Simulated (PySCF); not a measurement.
**Tune calculation of AlRu**

The run: tune calculation of AlRu (Pm-3m, 2 atoms in the cell). Method and program: Kohn-Sham DFT of a periodic cell in Gaussian orbitals, PBE, DZVP-MOLOPT-SR/GTH-PBE, no spin polarisation (PySCF 2.14.0).

The structure derives from an entry of the Crystallography Open Database. It belongs to a series of runs on one base structure; here: solver = damped.

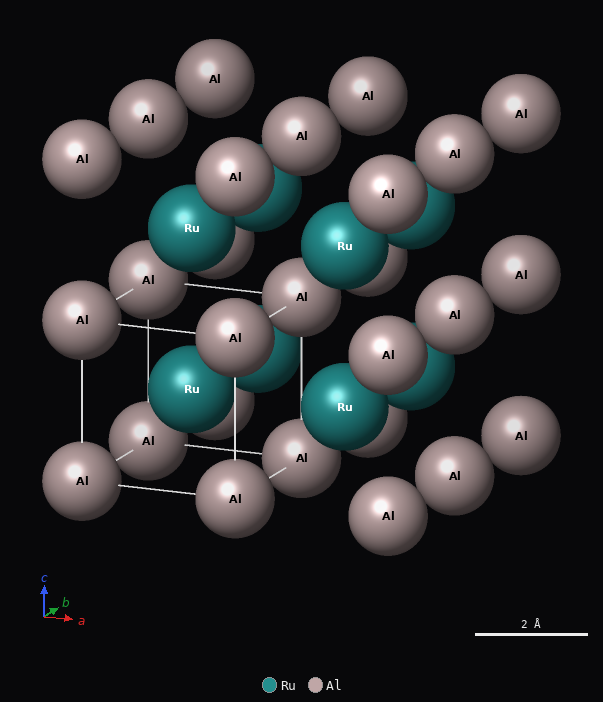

**Figure 1.** The structure (spheres-only view of the cell of the calculation, repeated 2 × 2 × 2, seen slightly off an axis).

## Results in brief

- outcome: converged
- space group (tolerance 0.01 Å): Pm-3m (221)
- electrons treated: 19
- free energy: −2635.2014 eV
- total energy: −2635.1929 eV
- Fermi energy: 16.750 eV
- gap on the k-point mesh: none (metallic)
- hardware: 4 threads of Arm Neoverse N1, 90 GiB of memory available, host not shared
- wall time: 76 s (CPU time 4 min)
- peak memory: 0.87 GiB

Points of doubt noted for this run: coarse mesh; density mesh low for hard elements. The k-point mesh is coarse for a cell of this size, so the results may not be converged.

## The input
```python
import json
import numpy as np
from pyscf.pbc import gto, scf, dft, df

cell = gto.Cell()
cell.basis = {'Al': 'DZVP-MOLOPT-SR-GTH-q3', 'Ru': 'DZVP-MOLOPT-SR-GTH-q16'}
cell.pseudo = {'Al': 'GTH-PBE-q3', 'Ru': 'GTH-PBE-q16'}
cell.fromfile('AlRu.cif')
cell.ke_cutoff = 60  # hartree
cell.exp_to_discard = 0.02
cell.precision = 1e-08
cell.space_group_symmetry = True
cell.symmorphic = False
cell.max_memory = 26880  # MB
cell.verbose = 4
cell.build()

res = {}
kpts = cell.make_kpts([4, 4, 4], space_group_symmetry=True, time_reversal_symmetry=True)
cell.space_group_symmetry = False  # the mesh holds the operations; no search on the supercells of the integral code
mf = dft.KRKS(cell, kpts, xc='pbe')
mf = mf.multigrid_numint()
mf = mf.smearing(sigma=0.00183747, method='fermi')  # hartree
mf.conv_tol = 1e-07
mf.max_cycle = 100
mf.damp = 0.85
mf.diis_start_cycle = 12

mf.kernel()
res.update(converged=bool(mf.converged), e_tot=mf.e_tot, nelec=cell.nelectron, nao=cell.nao, mesh=list(map(int, cell.mesh)), a=cell.lattice_vectors().tolist(), coords=cell.atom_coords().tolist(),
           mo_energy=[np.real(x).tolist() for x in mf.mo_energy], mo_occ=[np.real(x).tolist() for x in mf.mo_occ])
res.update(e_free=mf.e_free, e_zero=mf.e_zero)
res.update(kpts=kpts.kpts_scaled_ibz.tolist(), weights=kpts.weights_ibz.tolist())
res['parts'] = {k: float(np.real(v)) for k, v in mf.scf_summary.items() if np.isscalar(v)}
json.dump(res, open('results.json', 'w'))
if not mf.converged:
    raise SystemExit('SCF not converged')

print('levels (eV)')
for i, kp in enumerate(res['kpts'][:40]):
    print('k %7.4f %7.4f %7.4f  ' % tuple(kp), ' '.join('%.3f' % (x * 27.211386) for x in res['mo_energy'][i][:15]))

mf = mf.to_khf()  # unfold to the whole mesh
kpts = mf.kpts
# Mulliken populations
dm, s = np.asarray(mf.make_rdm1()), np.asarray(mf.get_ovlp())
sites = cell.aoslice_by_atom()[:, 2:]
tot = np.einsum('kij,kji->i', dm, s).real / len(kpts)
res['mulliken'] = [cell.atom_charge(i) - tot[a0:a1].sum() for i, (a0, a1) in enumerate(sites)]
print('Mulliken charges', np.round(res['mulliken'], 5))
res['meta_lowdin'] = mf.mulliken_meta()[1].tolist()
res['done'] = True
json.dump(res, open('results.json', 'w'))
```

## File AlRu.cif
```
data_AlRu
_cell_length_a 2.99160000
_cell_length_b 2.99160000
_cell_length_c 2.99160000
_cell_angle_alpha 90.00000000
_cell_angle_beta 90.00000000
_cell_angle_gamma 90.00000000
_space_group_name_H-M_alt 'P1'
_space_group_name_Hall 'P 1'
_space_group_IT_number 1
loop_
_space_group_symop_operation_xyz
'x,y,z'
loop_
_atom_site_label
_atom_site_type_symbol
_atom_site_symmetry_multiplicity
_atom_site_Wyckoff_symbol
_atom_site_fract_x
_atom_site_fract_y
_atom_site_fract_z
_atom_site_occupancy
Ru1 Ru 1 a 0.5000000000 0.5000000000 0.5000000000 1
Al1 Al 1 a 0.0000000000 0.0000000000 0.0000000000 1
```

Launched with:
```bash
OMP_NUM_THREADS=4 python -u run.py > log
```

## What the program printed
```
UserWarning: Electron number 19 and spin 0 are not consistent in cell

  warnings.warn('Electron number %d and spin %d are not consistent '
Discarded 0 diffused primitive functions, 0 contracted functions
time reversal: False
k-points in IBZ                         weights
  0:  0.000000,  0.000000,  0.000000    1/64
  1:  0.500000,  0.000000,  0.000000    3/64
  2:  0.500000,  0.500000,  0.000000    3/64
  3:  0.500000,  0.500000,  0.500000    1/64
  4:  0.750000,  0.000000,  0.000000    6/64
  5:  0.750000,  0.500000,  0.000000    12/64
  6:  0.750000,  0.500000,  0.500000    6/64
  7:  0.750000,  0.750000,  0.000000    12/64
  8:  0.750000,  0.750000,  0.500000    12/64
  9:  0.750000,  0.750000,  0.750000    8/64

******** <class 'pyscf.pbc.scf.smearing.SmearingKsymAdaptedKRKS'> ********
method = SmearingKsymAdaptedKRKS
initial guess = minao
damping factor = 0.85
level_shift factor = 0
DIIS = <class 'pyscf.scf.diis.CDIIS'>
diis_start_cycle = 12
diis_space = 8
diis_damp = 0
SCF conv_tol = 1e-07
SCF conv_tol_grad = None
SCF max_cycles = 100
direct_scf = True
direct_scf_tol = 1e-13

******** PBC SCF flags ********
N kpts (BZ) = 64
N kpts (IBZ) = 10
Exchange divergence treatment (exxdiv) = ewald
    madelung (= occupied orbital energy shift) = 0.12547074865806737
    Total energy shift due to Ewald probe charge = -1/2 * Nelec*madelung = -1.19197211225
DF object = <pyscf.pbc.df.fft.FFTDF object>
XC functionals = pbe
small_rho_cutoff = 0
Uniform grid, mesh = [21 21 21]
Set gradient conv threshold to 0.000316228
nelec by numeric integration = 19.000000169656147
init E= -96.4132299583632
    sigma = 0.00183747  Optimized mu = 0.697033762273  entropy = 0.421898591434
nelec by numeric integration = 18.99999999123907
    Total E(T) = -96.3343136285323  Free energy = -96.3350888545371  E0 = -96.3347012415347
cycle= 1 E= -96.3343136285323  delta_E= 0.0789  |g|= 3.37  |ddm|= 15.8
    sigma = 0.00183747  Optimized mu = 0.660055677509  entropy = 0.266335915086
nelec by numeric integration = 18.99999998873931
    Total E(T) = -96.736963552405  Free energy = -96.7374529366589  E0 = -96.7372082445319
cycle= 2 E= -96.736963552405  delta_E= -0.403  |g|=  1.5  |ddm|= 10.1
    sigma = 0.00183747  Optimized mu = 0.640882691026  entropy = 0.329826243752
nelec by numeric integration = 18.999999987456253
    Total E(T) = -96.8227992709611  Free energy = -96.8234053167892  E0 = -96.8231022938752
cycle= 3 E= -96.8227992709611  delta_E= -0.0858  |g|= 0.617  |ddm|= 4.14
    sigma = 0.00183747  Optimized mu = 0.629154443311  entropy = 0.195026459993
nelec by numeric integration = 18.999999987039587
    Total E(T) = -96.8382489670169  Free energy = -96.8386073222863  E0 = -96.8384281446516
cycle= 4 E= -96.8382489670169  delta_E= -0.0154  |g|= 0.256  |ddm|= 0.936
    sigma = 0.00183747  Optimized mu = 0.623247226144  entropy = 0.175343677126
nelec by numeric integration = 18.999999986872368
    Total E(T) = -96.8408239534598  Free energy = -96.8411461422062  E0 = -96.840985047833
cycle= 5 E= -96.8408239534598  delta_E= -0.00257  |g|= 0.118  |ddm|= 0.242
    sigma = 0.00183747  Optimized mu = 0.620263535084  entropy = 0.172037999678
nelec by numeric integration = 18.999999986797384
    Total E(T) = -96.8413754586206  Free energy = -96.8416915732839  E0 = -96.8415335159522
cycle= 6 E= -96.8413754586206  delta_E= -0.000552  |g|= 0.0581  |ddm|= 0.116
    sigma = 0.00183747  Optimized mu = 0.618693815249  entropy = 0.171149198605
nelec by numeric integration = 18.999999986764195
    Total E(T) = -96.8415015457316  Free energy = -96.8418160272495  E0 = -96.8416587864906
cycle= 7 E= -96.8415015457316  delta_E= -0.000126  |g|= 0.0344  |ddm|= 0.0672
    sigma = 0.00183747  Optimized mu = 0.617815089791  entropy = 0.170817150037
nelec by numeric integration = 18.999999986750307
    Total E(T) = -96.8415330225259  Free energy = -96.8418468939146  E0 = -96.8416899582202
cycle= 8 E= -96.8415330225259  delta_E= -3.15e-05  |g|= 0.0255  |ddm|= 0.0491
    sigma = 0.00183747  Optimized mu = 0.617282605061  entropy = 0.170660332388
nelec by numeric integration = 18.999999986744935
    Total E(T) = -96.841542535476  Free energy = -96.841856118717  E0 = -96.8416993270965
cycle= 9 E= -96.841542535476  delta_E= -9.51e-06  |g|= 0.0212  |ddm|= 0.0408
    sigma = 0.00183747  Optimized mu = 0.616930878181  entropy = 0.170572251207
nelec by numeric integration = 18.999999986743667
    Total E(T) = -96.841546430734  Free energy = -96.8418598521285  E0 = -96.8417031414313
cycle= 10 E= -96.841546430734  delta_E= -3.9e-06  |g|= 0.0182  |ddm|= 0.0352
    sigma = 0.00183747  Optimized mu = 0.616679372899  entropy = 0.170515816188
nelec by numeric integration = 18.999999986743916
    Total E(T) = -96.8415485533013  Free energy = -96.841861870998  E0 = -96.8417052121496
cycle= 11 E= -96.8415485533013  delta_E= -2.12e-06  |g|= 0.0156  |ddm|= 0.0303
    sigma = 0.00183747  Optimized mu = 0.615403021065  entropy = 0.170255396489
nelec by numeric integration = 18.999999986749504
    Total E(T) = -96.8415527320959  Free energy = -96.8418655712793  E0 = -96.8417091516876
cycle= 12 E= -96.8415527320959  delta_E= -4.18e-06  |g|= 0.00341  |ddm|= 0.174
    sigma = 0.00183747  Optimized mu = 0.615871463257  entropy = 0.170411341028
nelec by numeric integration = 18.999999986761072
    Total E(T) = -96.8415497368324  Free energy = -96.8418628625592  E0 = -96.8417062996958
cycle= 13 E= -96.8415497368324  delta_E= 3e-06  |g|= 0.00852  |ddm|= 0.0252
    sigma = 0.00183747  Optimized mu = 0.615512554222  entropy = 0.170291933335
nelec by numeric integration = 18.9999999867498
    Total E(T) = -96.8415531929613  Free energy = -96.8418660992801  E0 = -96.8417096461207
cycle= 14 E= -96.8415531929613  delta_E= -3.46e-06  |g|= 0.000683  |ddm|= 0.0164
    sigma = 0.00183747  Optimized mu = 0.615540751677  entropy = 0.170300543308
nelec by numeric integration = 18.99999998675115
    Total E(T) = -96.8415531983627  Free energy = -96.841866120502  E0 = -96.8417096594323
cycle= 15 E= -96.8415531983627  delta_E= -5.4e-09  |g|= 2.03e-05  |ddm|= 0.00132
    sigma = 0.00183747  Optimized mu = 0.615537818831  entropy = 0.170299624197
```

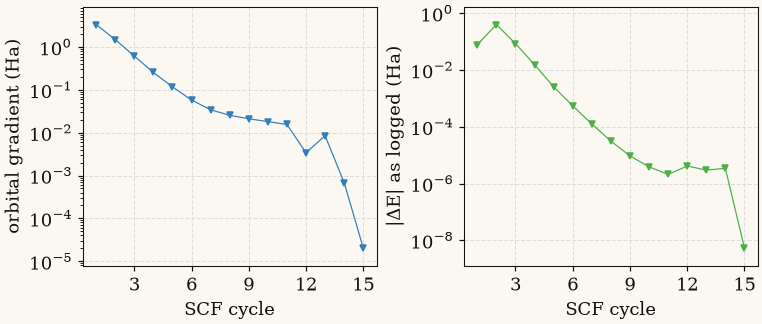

**Figure 2.** Convergence of the self-consistent field: orbital gradient and size of the energy change against the SCF cycle. The residual comes down, with one marked jump up, by a factor of about 2.5, at step 13.

```
nelec by numeric integration = 18.999999986751025
    Total E(T) = -96.8415531999461  Free energy = -96.8418661203966  E0 = -96.8417096601714
Extra cycle  E= -96.8415531999461  delta_E= -1.58e-09  |g|= 5.26e-05  |ddm|= 0.000126
converged SCF energy = -96.8415531999461
levels (eV)
k  0.0000  0.0000  0.0000   -58.444 -25.516 -25.516 -25.516 6.638 12.795 12.795 16.587 16.587 16.587 22.488 22.488 22.488 27.601 27.601
k  0.5000  0.0000  0.0000   -58.430 -25.726 -25.498 -25.498 10.482 10.814 13.639 14.802 14.802 16.861 18.701 24.126 27.812 27.812 29.193
k  0.5000  0.5000  0.0000   -58.414 -25.700 -25.700 -25.479 10.290 13.320 14.934 14.934 15.227 15.227 17.945 21.707 22.588 26.976 32.379
k  0.5000  0.5000  0.5000   -58.402 -25.677 -25.677 -25.677 11.710 11.710 11.710 18.033 18.033 18.820 20.778 20.778 20.778 25.009 25.009
k  0.7500  0.0000  0.0000   -58.437 -25.622 -25.507 -25.507 7.786 12.865 13.184 15.556 15.556 16.722 19.480 24.473 24.473 25.798 30.119
k  0.7500  0.5000  0.0000   -58.422 -25.713 -25.600 -25.489 10.579 11.682 14.232 14.732 15.007 15.948 18.537 23.765 23.968 28.022 28.900
k  0.7500  0.5000  0.5000   -58.408 -25.688 -25.688 -25.578 10.899 12.632 12.632 15.023 17.989 18.278 18.278 20.817 21.590 25.274 28.437
k  0.7500  0.7500  0.0000   -58.430 -25.613 -25.608 -25.498 8.791 12.939 13.624 14.746 15.622 15.879 19.868 21.751 26.248 26.431 30.610
k  0.7500  0.7500  0.5000   -58.415 -25.701 -25.590 -25.588 10.851 12.443 12.970 14.980 15.313 17.103 18.825 22.907 24.694 25.288 26.217
k  0.7500  0.7500  0.7500   -58.423 -25.604 -25.598 -25.598 9.619 13.404 13.404 15.021 15.123 15.123 21.741 21.741 22.656 28.106 29.613
Mulliken charges [-0.69676  0.69676]
 ** Mulliken pop on meta-lowdin orthogonal AOs **
 ** Mulliken pop  **
pop of  0 Ru 4s           1.98435
pop of  0 Ru 5s           0.68528
pop of  0 Ru 6s           0.00123
pop of  0 Ru 4px          1.99973
pop of  0 Ru 4py          1.99973
pop of  0 Ru 4pz          1.99973
pop of  0 Ru 5px          0.00731
pop of  0 Ru 5py          0.00731
pop of  0 Ru 5pz          0.00731
pop of  0 Ru 4dxy         1.58176
pop of  0 Ru 4dyz         1.58176
pop of  0 Ru 4dz^2        1.32383
pop of  0 Ru 4dxz         1.58176
pop of  0 Ru 4dx2-y2      1.32383
pop of  0 Ru 5dxy         0.00130
pop of  0 Ru 5dyz         0.00130
pop of  0 Ru 5dz^2        0.00805
pop of  0 Ru 5dxz         0.00130
pop of  0 Ru 5dx2-y2      0.00805
pop of  0 Ru 4f-3         0.00140
pop of  0 Ru 4f-2         0.00025
pop of  0 Ru 4f-1         0.00134
pop of  0 Ru 4f+0         0.00149
pop of  0 Ru 4f+1         0.00134
pop of  0 Ru 4f+2         0.00125
pop of  0 Ru 4f+3         0.00140
pop of  1 Al 3s           0.89237
pop of  1 Al 4s           0.00095
pop of  1 Al 3px          0.63745
pop of  1 Al 3py          0.63745
pop of  1 Al 3pz          0.63745
pop of  1 Al 4px          0.00250
pop of  1 Al 4py          0.00250
pop of  1 Al 4pz          0.00250
pop of  1 Al 3dxy         0.01531
pop of  1 Al 3dyz         0.01531
pop of  1 Al 3dz^2        0.01378
pop of  1 Al 3dxz         0.01531
pop of  1 Al 3dx2-y2      0.01378
 ** Mulliken atomic charges  **
charge of    0Ru =     -0.11334
charge of    1Al =      0.11334
```
